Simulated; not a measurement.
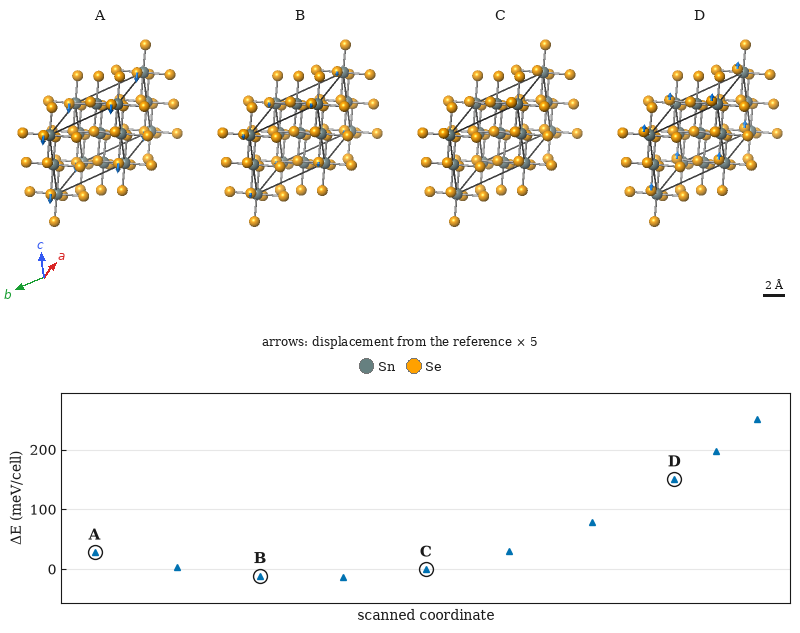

A scan of solid SnSe2 (P-3m1) along one coordinate. The picture is a ball-and-stick view of the cell of the calculation, seen from a free direction. Blue arrows: displacements from the reference.

Method: DFT PBE, scalar-relativistic, plane waves, PAW. Set-up: plane-wave cutoff 420 eV; k-point mesh 6 × 6 × 6; occupations gaussian; smearing width 0.05 eV; no spin polarisation. Energies (free energies at the smearing named) are counted from the cell as listed in its source, which wasn't relaxed.

Q: What is being scanned?

A: A Se atom (one in each cell of 12 atoms) is moved towards the nearest copy of atom 1 (Sn) at 2.682 Å, all else fixed. In the frames the displacement is −0.20 Å (A), −0.10 Å (B), 0.00 Å (C), 0.15 Å (D). Of the computed points the lowest is at the displacement −0.05 Å, −12.6 meV/cell. The end points stand at 28.5 meV/cell (−0.20 Å) and 250.4 meV/cell (0.20 Å). The reference isn't the lowest point: the distortion gains at least 12.6 meV/cell. A fit over the points gives a curvature at zero of about 6.8 eV/Å². At the highest point the shortest interatomic distance is 2.48 Å, against 2.68 Å in the reference. The distortion takes the space group from P-3m1 to Cm.

Limits of the set-up: without a dispersion correction the spacing of layers or molecules that only dispersion holds together is unreliable.

Time and hardware: 10 of the runs behind this (PBE single point; inputs of 12 atoms) took 68 s to 2.3 min of wall time each (median 71 s), on 1 to 2 threads of Arm Neoverse V1 or Intel Xeon Platinum 8488C (Sapphire Rapids). Launch command of the longest: `dft run input.yaml --threads 1 --pin off --max-ram 2560MiB --backend cpu --events-out ev --progress --plain --runs-dir out`. The hosts were shared with other jobs. The program was a development build.
